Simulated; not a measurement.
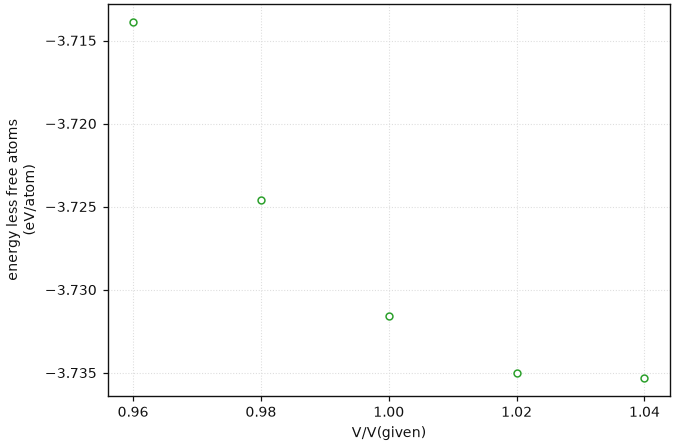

The picture above shows the energy less free atoms against V/V(given).

Method: periodic Kohn-Sham DFT of a crystal at fixed atoms, scaled to the stated factor times the given cell; pressure positive in compression, energy less spherical unpolarised free atoms. Level: PBE.

### For which of these solids was it computed?
A. NbAs, Fm-3m (No. 225), 18.3 Å³/atom
B. MgSe, Fm-3m (No. 225), 20.2 Å³/atom
C. Rb, Pm-3m (No. 221), 98.9 Å³/atom

B, MgSe: energy less free atoms from −3.7353 eV/atom to −3.7139 eV/atom. The others give: NbAs, energy less free atoms from −7.6624 eV/atom to −7.6300 eV/atom, V0 18.35 Å³/atom, B0 143 GPa; Rb, energy less free atoms from −0.8282 eV/atom to −0.8270 eV/atom, V0 99.07 Å³/atom, B0 2.12 GPa.

Timing: 15 timed runs behind this needed 4.1 to 74 s of wall time each (median 4.9 s), on one thread of Arm Neoverse N1 or Arm Neoverse V1. The hosts were shared, so the times are rough. The program was a development build.
